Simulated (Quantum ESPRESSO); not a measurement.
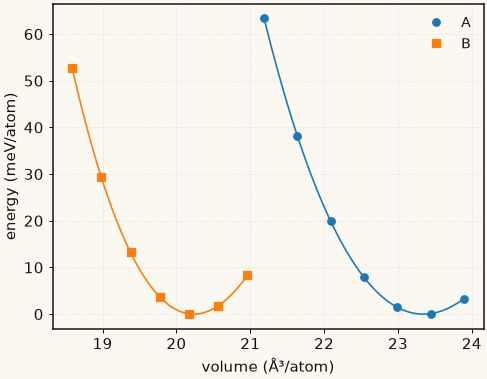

The figure compares two calculations of the energy against volume, each curve from its own zero. The first is for YAu, space group Pm-3m (No. 221).

The cell holds 2 atoms.

How it was computed, with Quantum ESPRESSO 7.5: plane-wave DFT, no spin polarisation; energies at scaled volumes of the given cell, shape and fractions fixed, counted from the fit's minimum, third-order Birch-Murnaghan fit. Level: PBE.

- k mesh: 8×8×8
- occupations: Fermi–Dirac
- smearing width: 0.05 eV
- potentials: SSSP 1.3 efficiency PBE
- wave cutoff: 816.3 eV
- density cutoff: 5987 eV

In the second, Au is replaced by Rh on all its sites, which gives YRh in the same structure.

Q: Which of A and B is the second calculation, and what did the change do?

A: B. The equilibrium volume falls from 23.34 to 20.23 Å³/atom (−13 %) and the bulk modulus rises from 85.7 to 108.5 GPa (+27 %).

For YAu, limits of the calculation: spin-orbit coupling left out, heavy elements.

V0 and the bulk modulus come from third-order Birch–Murnaghan fits.

Cost: of two timed runs behind this (PBE equation of state; inputs of 2 atoms), the shorter took 3.1 min of wall time and the longer 3.8 min, on one thread of Arm Neoverse V1. Launch command: `OMP_NUM_THREADS=1 pw.x -in pw.in > pw.out`. The hosts were shared with other jobs.
